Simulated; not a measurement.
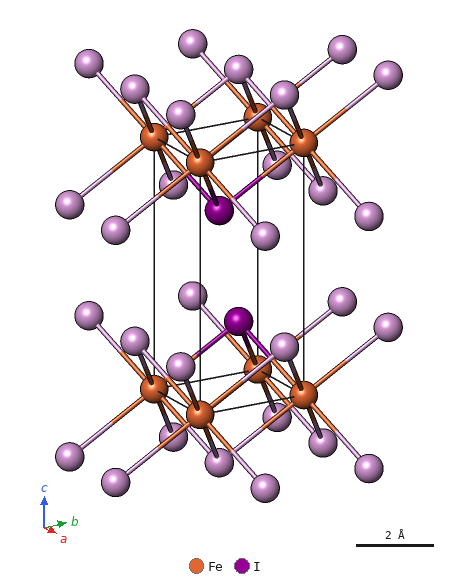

A ball-and-stick rendering, viewed slightly off an axis. One conventional unit cell is framed, with atoms on its boundary repeated. Periodic images bonded to atoms of the box are shown as well, in fainter colours. Cell: a = 3.99 Å, b = 3.99 Å, c = 6.67 Å, α = 90.00°, β = 90.00°, γ = 120.00°.

The geometry is that of a structure as deposited in the Crystallography Open Database, scaled to 96.3 % of the listed volume, without relaxation. It was the input of a calculation with the program.

Q: Notes on the structure:

A: The formula is FeI2. It takes space group P-3m1 (No. 164) on a primitive hexagonal lattice. In terms of structure types, this is cadmium iodide (CdI₂, 1T) type. With Z = 1, the cell contains 1 Fe, 2 I. The Fe atoms are each bonded to six I in an octahedral arrangement at about 2.8 Å. Each I atom has three Fe in a trigonal pyramidal arrangement at about 2.8 Å around it. The bonds build FeI2 layers parallel to (001).

The numbers come from an electronic-structure code, DFT, PAW plane waves, r2SCAN, using a cutoff energy of 500 eV, Brillouin-zone sampling on a 7×7×4 mesh, Fermi-Dirac smearing of 0.013 eV, no spin polarisation (a spin-restricted run, not always the ground state).

Q: Does it come out as a metal, or with a gap?

A: A semiconductor at this level, with a gap of 1.20 eV on the k-mesh.

Q: State the Bader charges by element.

A: Fe +0.77 e; I -0.38 e.

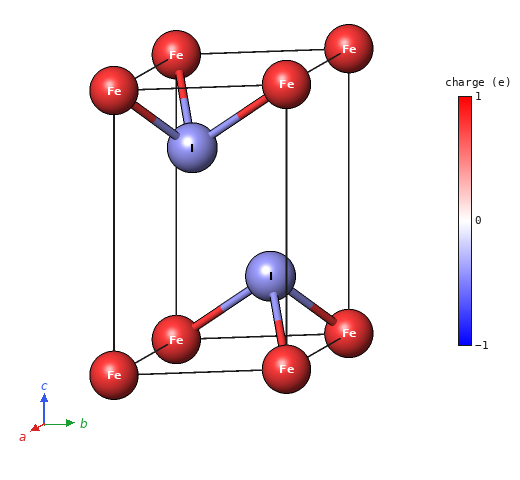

The atoms coloured by those charges. The run's cell of 3 atoms is drawn.

Q: Is the structure relaxed at this level of theory?

A: No. The largest force is 1.65 eV/Å, on I. The pressure is -5.9 GPa, so the cell would contract.

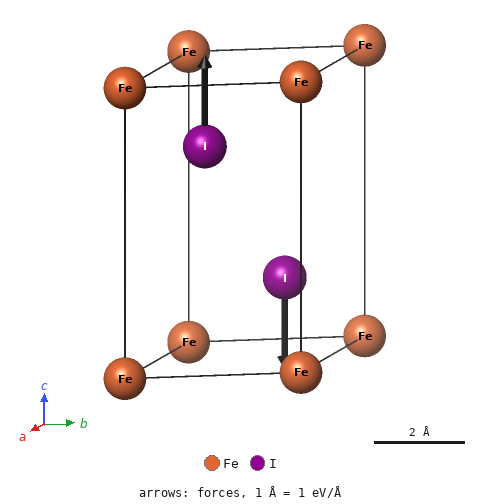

The forces as arrows. The run's cell of 3 atoms is drawn.

Run time: the run behind this (3 atoms in its input) took 25 s (wall time) on one thread (processor not recorded). The program was a development build.
